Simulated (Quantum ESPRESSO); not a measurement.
**Geometry relaxation, with input and output: Al2Pt (part 2 of 2)**

Continued. System: Al2Pt (3 atoms in the cell). Method: Kohn-Sham DFT of a periodic cell, PBEsol, GBRV 1.5 PBEsol, no spin polarisation (Quantum ESPRESSO 7.5); cutoff 612.26 eV, 8×8×8 k-mesh, fermi-dirac of 0.05 eV. The structure derives from an entry of the Crystallography Open Database.

Geometry of the input (Å; fractional positions):
```
0.0000  2.9550  2.8959
2.9550  0.0000  2.8959
2.9550  2.9550  0.0000
Pt 0.0000  0.0000  0.0000
Al 0.7500  0.7500  0.7500
Al 0.2500  0.2500  0.2500
```

What the program printed, continued
```
          k = 0.0000-0.1750 0.1786 (  1748 PWs)   bands (ev):

   -41.9023 -41.9020 -41.8901   1.4950   5.8316   6.3185   6.3328   7.4023
     7.5939  11.8460  12.4941  14.7932  15.4083  16.4025  16.8091  17.1955
    18.0351  18.1804

          k = 0.3500 0.0000 0.0000 (  1728 PWs)   bands (ev):

   -41.9032 -41.9022 -41.8902   2.0586   5.6138   6.5582   6.6136   6.9718
     7.7974  11.2619  11.7517  11.9383  14.5500  15.1477  18.7585  18.9320
    19.3089  20.1459

          k = 0.4375 0.0875-0.0893 (  1734 PWs)   bands (ev):

   -41.9039 -41.9025 -41.8905   2.7987   5.4165   6.5239   6.7885   7.1098
     7.8757   9.2922  11.1147  11.2553  14.7377  15.5738  18.5035  19.1490
    19.5888  21.2537

          k =-0.1750-0.5251 0.5358 (  1740 PWs)   bands (ev):

   -41.9041 -41.9028 -41.8909   3.7431   5.2291   6.2694   6.8992   7.5432
     7.6941   7.8228  10.3878  11.0704  14.7438  17.0351  17.8377  18.7721
    19.9271  21.7702

          k =-0.0875-0.4375 0.4465 (  1742 PWs)   bands (ev):

   -41.9038 -41.9031 -41.8910   3.9682   5.2003   6.2036   6.9266   7.0487
     7.5108   8.3821   9.7266  11.6638  14.8447  17.3819  18.1987  18.4871
    20.3411  20.5722

          k = 0.0000-0.3500 0.3572 (  1740 PWs)   bands (ev):

   -41.9032 -41.9031 -41.8909   3.0783   5.3739   6.3239   6.8003   7.2910
     7.6669   8.9329   9.9775  12.6833  15.1368  17.0686  17.4731  18.4636
    19.0943  20.3970

          k = 0.5251-0.0000-0.0000 (  1734 PWs)   bands (ev):

   -41.9044 -41.9026 -41.8906   3.4188   5.2853   6.3837   7.0567   7.1374
     7.9743   8.8447  10.2902  10.4576  14.6323  14.7974  19.6460  20.2819
    20.8257  20.9828

          k =-0.0875-0.6126 0.6251 (  1733 PWs)   bands (ev):

   -41.9046 -41.9028 -41.8909   4.3175   5.1941   5.8837   7.2725   7.5344
     7.7013   7.9303   9.7756  10.1660  14.6972  15.3731  18.8859  20.6453
    21.6628  22.0153

          k = 0.0000-0.5251 0.5358 (  1732 PWs)   bands (ev):

   -41.9043 -41.9031 -41.8910   4.7668   5.2540   5.6226   6.9139   7.2596
     7.6043   8.1859   9.2788  10.7219  14.7317  16.8543  18.1088  19.9660
    20.5974  21.5485

          k =-0.7001 0.0000 0.0000 (  1740 PWs)   bands (ev):

   -41.9048 -41.9028 -41.8908   4.8868   5.1589   5.3468   7.3977   7.4928
     7.8051   8.0649   9.6194   9.7744  14.6628  14.7276  19.4362  21.9249
    22.4203  22.4299

          k = 0.0000 0.0000 0.1786 (  1763 PWs)   bands (ev):

   -41.9019 -41.9019 -41.8900   1.2142   5.9415   6.2613   6.2613   7.4353
     7.5735  13.6406  13.6406  14.0239  14.3729  16.4816  17.2709  17.7809
    17.7809  18.6855

          k = 0.1750 0.1750 0.0000 (  1749 PWs)   bands (ev):

   -41.9026 -41.9018 -41.8899   1.4852   5.8756   6.2878   6.3446   7.3546
     7.6226  11.7806  12.6517  14.6644  15.4218  16.1862  16.9598  17.0498
    17.7911  18.7232

          k = 0.2625 0.2625-0.0893 (  1752 PWs)   bands (ev):

   -41.9034 -41.9020 -41.8904   2.2241   5.6107   6.3785   6.5269   7.3326
     7.7052   9.6310  11.7726  13.5157  15.3473  16.3530  16.7875  18.3064
    18.3861  18.8600

          k =-0.3500-0.3500 0.5358 (  1743 PWs)   bands (ev):

   -41.9040 -41.9023 -41.8909   3.1518   5.2951   6.4109   6.5872   7.5581
     7.5867   8.1384  11.4083  12.4169  14.9228  16.7782  16.8396  18.2562
    19.9571  19.9865

          k =-0.2625-0.2625 0.4465 (  1743 PWs)   bands (ev):

   -41.9039 -41.9024 -41.8911   3.4127   5.1394   6.4444   6.5702   7.5303
     7.7628   7.7846  11.6933  11.8537  14.7940  16.9291  17.1264  17.8729
    19.4200  21.3308

          k =-0.1750-0.1750 0.3572 (  1744 PWs)   bands (ev):

   -41.9032 -41.9023 -41.8910   2.5705   5.4162   6.4844   6.5252   7.4267
     7.7587   8.9311  12.0307  12.5211  14.8868  17.2540  17.3145  17.5760
    17.6893  21.2994

          k =-0.0875-0.0875 0.2679 (  1743 PWs)   bands (ev):

   -41.9023 -41.9021 -41.8905   1.7193   5.7092   6.4046   6.4054   7.3206
     7.6444  11.2032  12.7268  13.4657  14.9402  16.1204  17.4857  17.7091
    17.8534  19.8447

          k = 0.3500 0.1750-0.0000 (  1745 PWs)   bands (ev):

   -41.9035 -41.9021 -41.8904   2.3115   5.5803   6.4243   6.6477   7.1587
     7.7701   9.9608  11.2492  12.6724  15.4963  15.7593  17.1892  18.1702
    19.7833  19.7846

          k =-0.2625-0.4375 0.6251 (  1738 PWs)   bands (ev):

   -41.9040 -41.9024 -41.8909   3.2211   5.3778   6.3483   6.8060   7.3773
     7.5939   8.5100  10.5176  11.8315  15.3013  16.4775  17.4855  18.5791
    19.5091  20.9336

          k =-0.1750-0.3500 0.5358 (  1743 PWs)   bands (ev):

   -41.9039 -41.9026 -41.8913   3.8932   5.1502   6.3032   6.8162   7.0729
     7.7645   8.0167  10.3653  11.4238  15.1458  16.5347  18.1877  18.6890
    19.7523  20.3849

          k =-0.0875-0.2625 0.4465 (  1745 PWs)   bands (ev):

   -41.9033 -41.9027 -41.8914   3.2725   5.2754   6.3738   6.8020   7.4018
     7.6744   8.4749  10.3971  11.9715  15.2575  16.4304  17.4198  18.6461
    19.3685  20.9681

          k = 0.0000-0.1750 0.3572 (  1739 PWs)   bands (ev):

   -41.9026 -41.9026 -41.8910   2.3494   5.4928   6.4553   6.6342   7.2189
     7.7655  10.0167  11.0936  12.8734  15.3264  15.7830  17.2290  18.1672
    19.3028  20.0626

          k = 0.3500-0.0000 0.1786 (  1744 PWs)   bands (ev):

   -41.9032 -41.9025 -41.8904   2.3213   5.5438   6.4514   6.6113   7.1922
     7.7924   9.9763  11.0832  12.7497  15.4948  15.8880  17.5913  18.0298
    19.2715  19.8982

          k =-0.1750-0.5251 0.7144 (  1739 PWs)   bands (ev):

   -41.9043 -41.9026 -41.8909   3.6203   5.2999   6.2660   7.1407   7.2715
     7.6435   8.4702   9.9980  10.8002  15.3062  15.5306  17.8076  20.2700
    20.5008  21.4412

          k =-0.0875-0.4375 0.6251 (  1742 PWs)   bands (ev):

   -41.9042 -41.9028 -41.8913   4.5194   5.2127   5.9936   6.7023   7.2500
     7.8014   8.1487   9.3689  10.6456  15.4027  16.8975  17.2449  19.1907
    20.5357  22.0990

          k = 0.0000-0.3500 0.5358 (  1743 PWs)   bands (ev):

   -41.9037 -41.9030 -41.8915   4.2146   5.2047   6.1798   6.7813   7.1595
     7.5378   8.8147   8.9706  11.1880  15.5670  16.5931  17.7595  18.9159
    19.7556  22.0011

          k =-0.2625 0.6126-0.4465 (  1739 PWs)   bands (ev):

   -41.9037 -41.9029 -41.8907   3.2398   5.3237   6.3537   6.7913   7.3981
     7.6869   8.4342  10.3756  11.9050  15.4265  16.6390  17.7202  18.4371
    19.2977  20.8621

          k =-0.1750 0.7001-0.5358 (  1722 PWs)   bands (ev):

   -41.9042 -41.9029 -41.8907   3.6312   5.2701   6.2769   7.0709   7.3329
     7.7425   8.3799   9.8505  10.9047  15.3016  15.6246  18.1431  20.0306
    20.6225  21.0592

          k =-0.7001 0.1750 0.0000 (  1726 PWs)   bands (ev):

   -41.9046 -41.9028 -41.8911   5.1532   5.1898   5.2637   7.0572   7.4902
     7.7002   8.0271   9.3783  10.0965  15.2506  15.4676  18.2555  20.3037
    21.7225  22.5026

          k =-0.1750 0.5251-0.3572 (  1736 PWs)   bands (ev):

   -41.9039 -41.9030 -41.8908   3.8908   5.1417   6.2914   6.8086   7.1166
     7.7135   8.0253  10.2632  11.4593  15.3047  16.7506  18.3255  18.5229
    19.8203  20.3353

          k =-0.0875 0.6126-0.4465 (  1729 PWs)   bands (ev):

   -41.9041 -41.9033 -41.8908   4.5323   5.1798   6.0083   6.7439   7.2095
     7.7609   8.1580   9.2732  10.6970  15.4702  16.9882  17.5354  19.4473
    20.3033  21.9302

          k =-0.7001 0.0000 0.1786 (  1728 PWs)   bands (ev):

   -41.9045 -41.9031 -41.8908   5.1612   5.1623   5.2856   7.1154   7.3982
     7.7818   7.9538   9.2488  10.2018  15.2457  15.5591  18.4621  20.7501
    21.3896  22.4970

          k =-0.0000 0.5251-0.3572 (  1736 PWs)   bands (ev):

   -41.9036 -41.9036 -41.8908   4.1780   5.2498   6.1783   6.7874   7.1231
     7.5172   8.7551   8.9894  11.1626  15.6844  16.8334  18.1371  18.9463
    19.4714  21.9483

          k = 0.0000 0.0000 0.3572 (  1724 PWs)   bands (ev):

   -41.9023 -41.9023 -41.8911   2.0969   5.5399   6.5898   6.5898   7.0486
     7.7575  11.5014  11.7866  11.7866  14.3847  15.1628  18.8151  18.8151
    18.9383  20.1372

          k =-0.3500-0.3500 0.7144 (  1748 PWs)   bands (ev):

   -41.9039 -41.9023 -41.8910   3.0408   5.4766   6.3106   6.8130   7.2503
     7.5783   8.9831  10.1248  12.5629  14.9574  17.2349  17.4785  18.3147
    18.8997  20.8594

          k =-0.2625-0.2625 0.6251 (  1749 PWs)   bands (ev):

   -41.9039 -41.9025 -41.8916   3.9304   5.2870   6.2210   6.9230   6.9939
     7.4955   8.4313   9.8373  11.5508  14.6807  17.4842  18.0046  18.4687
    20.3429  20.3590

          k =-0.1750-0.1750 0.5358 (  1739 PWs)   bands (ev):

   -41.9035 -41.9026 -41.8918   3.7977   5.1539   6.3255   6.8891   7.5860
     7.7168   7.8135  10.4875  10.9620  14.5925  16.8393  17.8749  18.5923
    20.1566  21.6355

          k =-0.0875-0.0875 0.4465 (  1727 PWs)   bands (ev):

   -41.9028 -41.9026 -41.8917   2.8530   5.3296   6.5756   6.7875   7.1428
     7.8558   9.3733  11.0933  11.2739  14.5905  15.4485  18.4949  18.9386
    19.6643  21.1177

          k =-0.1750-0.3500 0.7144 (  1741 PWs)   bands (ev):

   -41.9040 -41.9026 -41.8916   4.1367   5.3514   6.1751   6.7139   7.1691
     7.4933   8.8005   9.1055  11.0884  15.4429  16.8272  17.7730  18.7693
    19.6868  22.0612

          k =-0.0875-0.2625 0.6251 (  1737 PWs)   bands (ev):

   -41.9036 -41.9029 -41.8920   4.5682   5.1499   6.0499   6.7222   7.2477
     7.8068   8.1867   9.3026  10.6314  15.2444  16.7760  17.3838  19.2182
    20.5242  22.1043

          k = 0.0000-0.1750 0.5358 (  1733 PWs)   bands (ev):

   -41.9031 -41.9029 -41.8921   3.6969   5.1857   6.3355   7.1183   7.3181
     7.7163   8.4909   9.8359  10.8745  15.0794  15.4574  17.9252  20.2619
    20.4437  21.1750

          k =-0.7001 0.3500 0.0000 (  1734 PWs)   bands (ev):

   -41.9039 -41.9029 -41.8918   5.1352   5.2958   5.7992   6.0859   7.4834
     8.0157   8.4165   8.5592  10.3863  16.4371  16.6789  17.4258  17.5504
    21.4827  23.3576

          k =-0.7001 0.0000 0.3572 (  1728 PWs)   bands (ev):

   -41.9038 -41.9038 -41.8908   5.1974   5.1974   5.8375   6.0895   7.3987
     7.9495   8.4788   8.4788  10.4450  16.6914  16.6914  17.6180  17.9576
    21.1342  23.8262

          k = 0.0000-0.0000 0.5358 (  1728 PWs)   bands (ev):

   -41.9028 -41.9028 -41.8923   3.4949   5.1853   6.4923   7.1062   7.1062
     7.9532   9.0139  10.2834  10.2834  14.4190  14.7059  19.6506  20.3833
    20.3833  21.2035

          k =-0.1750-0.1750 0.7144 (  1730 PWs)   bands (ev):

   -41.9036 -41.9028 -41.8922   4.6956   5.4305   5.6055   6.9112   7.2822
     7.5701   8.2740   9.2763  10.6111  14.5566  16.6417  18.2008  20.0339
    20.4341  21.2693

          k =-0.0875-0.0875 0.6251 (  1733 PWs)   bands (ev):

   -41.9032 -41.9029 -41.8925   4.3989   5.0908   6.0112   7.2928   7.5666
     7.7763   7.9026   9.7451  10.0460  14.5153  15.2016  18.9235  20.5595
    21.7597  21.8567

          k =-0.7001 0.5251 0.0000 (  1738 PWs)   bands (ev):

   -41.9033 -41.9030 -41.8925   5.0661   5.1732   5.4735   7.0971   7.4760
     7.8018   8.0038   9.2001  10.0963  15.0111  15.3686  18.4254  20.3103
    21.7268  22.4750

          k = 0.0000 0.0000-0.7144 (  1740 PWs)   bands (ev):

   -41.9030 -41.9030 -41.8928   4.9125   5.0493   5.5874   7.4728   7.4728
     7.8970   8.0381   9.5776   9.5776  14.4364  14.6120  19.4446  22.1733
    22.1733  22.4300

     the Fermi energy is    11.2933 ev

!    total energy              =    -224.07078635 Ry
     estimated scf accuracy    <          5.7E-10 Ry
     smearing contrib. (-TS)   =      -0.00087919 Ry
     internal energy E=F+TS    =    -224.06990715 Ry

     The total energy is F=E-TS. E is the sum of the following terms:
     one-electron contribution =     -82.70810132 Ry
     hartree contribution      =      52.82517836 Ry
     xc contribution           =     -65.29073230 Ry
     ewald contribution        =    -128.89625189 Ry

     convergence has been achieved in  10 iterations

     negative rho (up, down):  1.697E-01 0.000E+00

     Forces acting on atoms (cartesian axes, Ry/au):

     atom    1 type  1   force =     0.00000000   -0.00000000    0.00000000
     atom    2 type  2   force =    -0.00000000    0.00000000   -0.00000000
     atom    3 type  2   force =     0.00000000   -0.00000000    0.00000000

     Total force =     0.000000     Total SCF correction =     0.000000

     Computing stress (Cartesian axis) and pressure

     negative rho (up, down):  1.697E-01 0.000E+00
          total   stress  (Ry/bohr**3)                   (kbar)     P=       15.93
   0.00008211  -0.00000000   0.00000000           12.08       -0.00        0.00
  -0.00000000   0.00008211   0.00000000           -0.00       12.08        0.00
   0.00000000   0.00000000   0.00016058            0.00        0.00       23.62

     BFGS Geometry Optimization
     Energy error            =      5.3E-63 Ry
     Gradient error          =      4.3E-32 Ry/Bohr

     bfgs converged in   1 scf cycles and   0 bfgs steps
     (criteria: energy <  1.0E-05 Ry, force <  4.0E-04 Ry/Bohr)

     End of BFGS Geometry Optimization

     Final energy             =    -224.0707863472 Ry
Begin final coordinates

ATOMIC_POSITIONS (angstrom)
Pt               0.0000000000        0.0000000000        0.0000000000
Al               4.4325000000        4.4325000000        4.3438500000
Al               1.4775000000        1.4775000000        1.4479500000
End final coordinates

=------------------------------------------------------------------------------=
   JOB DONE.
=------------------------------------------------------------------------------=
```

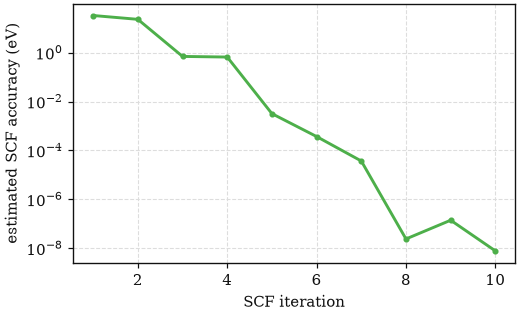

Fig. 1: Convergence of the self-consistent field: estimated SCF accuracy against the iteration. The field takes 10 iterations in all.

Summary

| quantity | value |
| --- | --- |
| outcome | converged |
| space group (tolerance 0.01 Å) | I4/mmm (139) |
| electrons treated | 22 |
| free energy | −3048.6384 eV |
| Fermi energy | 11.293 eV |
| gap on the k-point mesh | none (metallic) |
| pressure | 1.59 GPa |
| final volume | 50.57 Å³ |
| largest force (length of the vector) | under 0.001 eV/Å |
| wall time | 18 s (CPU time 35 s) |
| peak memory | 0.28 GiB |

Notes

Notes on the run: negative rho. Spin–orbit coupling is left out, which matters for Pt.

Hardware: 2 MPI ranks of Arm Neoverse V2. The host was shared with other jobs.
